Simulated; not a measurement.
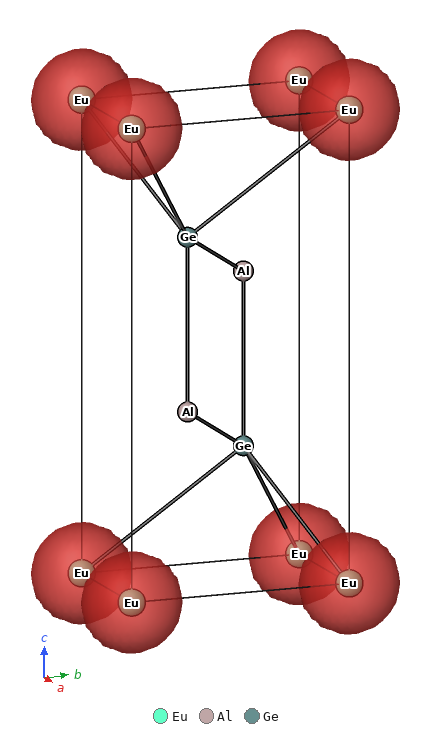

Figure. EuAl$_{2}$Ge$_{2}$. Isosurfaces of the magnetisation density (up minus down) at +0.6 (red) and −0.6 e/Å³ (blue), seen slightly off an axis. Sticks mark near contacts.

Space group P-3m1; no Hubbard U on the f states and no spin–orbit coupling; spin-polarised.

The calculation used an electronic-structure code, DFT PBE, scalar-relativistic, plane waves, PAW.

Which atoms carry the moments, and with what signs?

The largest spin moments sit on Eu: +6.7 μB in one cell of 5 atoms: parallel main moments, as the calculation's own cell holds one site of this kind. The cell of the calculation (5 atoms) carries 6.9 μB of net spin moment. Only one sign reaches the isovalue.

The PBE cell relaxation behind this (5 atoms in its input) took 25 s of wall time on 8 threads of Arm Neoverse V1, with a peak memory of 0.75 GiB. The host was shared, so the time is rough. The program was a development build.
